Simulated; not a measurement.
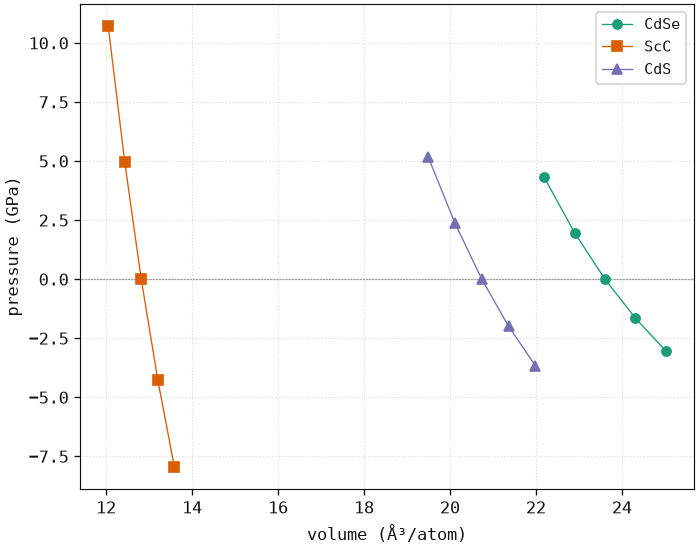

The plot gives the computed pressure against volume, with one curve for each compound, for CdS, CdSe and ScC (all in space group Fm-3m (No. 225)).

How it was computed, with an electronic-structure code: third-order Birch-Murnaghan fit to density functional energies at scaled volumes of the given relaxed cell, shape and atoms relaxed at each volume (as far as symmetry leaves them free); energies count from the fitted minimum; plane waves with PAW datasets, Γ-centred k mesh. Level: PBE, no spin polarisation.

- wave cutoff: 420 eV
- occupations: Gaussian

Settings that differ: CdSe: k mesh 12×12×12, smearing width 0.1 eV; ScC: k mesh 16×16×16, smearing width 0.1 eV; CdS: k mesh 12×12×12, smearing width 0.01 eV.

**Order the curves by fitted equilibrium volume, smallest first.**

ScC 12.82, CdS 20.74, CdSe 23.60 Å³/atom.

**Order the curves by fitted bulk modulus, smallest first.**

CdSe 60, CdS 72, ScC 153 GPa.

Keep in mind: a crossing between the sampled k points may be missed (CdS).

Time and hardware: 15 of the runs behind this (inputs of 2 atoms) took 2 to 15 s of wall time each (median 2.8 s), on one thread of Arm Neoverse V1 or Arm Neoverse V2 (where recorded). Some hosts were shared with other jobs. The program was a development build.
